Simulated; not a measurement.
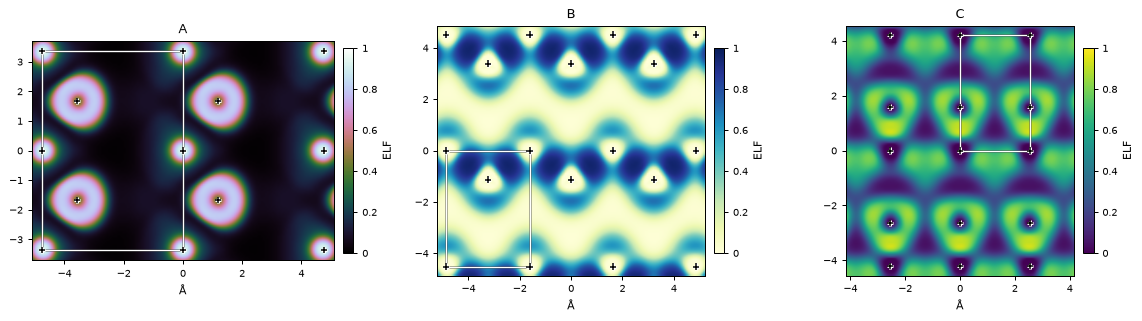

The ELF of 3 systems, each on a plane through atoms (crosses mark nuclei in the plane).

These are results of DFT, PBE, plane waves, PAW, not measurements.

System 1: CuF, the (101) plane of the conventional cell. Space group F-43m; started from the zincblende prototype, which need not be the ambient phase; changed on purpose from its base cell (hydrostatic strain -0.5%); computed pressure about 6 GPa in this cell; computed without spin polarisation.

```
Cu F
1.0
     4.75595    0.00000    0.00000
     0.00000    0.00000   -4.75595
     0.00000    4.75595    0.00000
Cu F
4 4
Direct
  0.50000 0.50000 0.00000
  0.00000 0.50000 0.50000
  0.00000 0.00000 0.00000
  0.50000 0.00000 0.50000
  0.25000 0.75000 0.25000
  0.75000 0.75000 0.75000
  0.75000 0.25000 0.25000
  0.25000 0.25000 0.75000
```

System 2: BN, the (010) plane of the conventional cell. Space group P6₃mc; started from the measured structure prototype, which need not be the ambient phase; computed pressure about 5 GPa in this cell.

```xyz
4
Lattice="2.5439 0.0000 0.0000 -1.2720 2.2031 0.0000 0.0000 0.0000 4.2078" Properties=species:S:1:pos:R:3 pbc="T T T"
B     1.2720    0.7344    0.0008
B     0.0000    1.4688    2.1047
N     1.2720    0.7344    1.5771
N     0.0000    1.4688    3.6810
```

System 3: BP, the (010) plane of the conventional cell. Space group I-4m2; started from the zincblende prototype, which need not be the ambient phase; changed on purpose from its base cell (epitaxial xy strain +1.0%).

```
B P
1.0
     2.29100   -2.29100    0.00000
     2.29100    2.29100    0.00000
     0.00000    0.00000    4.51827
B P
2 2
Direct
  0.00000 0.00000 0.00000
  0.50000 0.50000 0.50000
  0.00000 0.50000 0.25000
  0.50000 0.00000 0.75000
```

Which map belongs to which system?

Answer. Panel A is system 1, CuF: the plane holds Cu and F. Cu–F (2.06 Å): the ELF peaks at about 0.80 in the valence shell of F, 0.6 Å from its nucleus, and is about 0.10 at the midpoint; no shared electron pair shows on this line. Panel B is system 3, BP: the plane holds B and P. B–P (1.97 Å): the ELF peaks at about 0.95 between the atoms, as expected for a covalent bond. Panel C is system 2, BN: the plane holds B and N. B–N (1.58 Å): the ELF peaks at about 0.95 between the atoms, as expected for a polar covalent bond.

Wall time of the runs: PBE band structure (4 atoms), 1.1 s; PBE single point (2 runs, 2 atoms), 4 to 4.2 s each. They ran on 2 threads (processor not recorded). Launch command: `dft run input.yaml --threads 2 --pin off --max-ram 2211MiB --backend cpu --events-out ev --progress --plain --runs-dir out`. This isn't a like-for-like benchmark. The program was a development build.
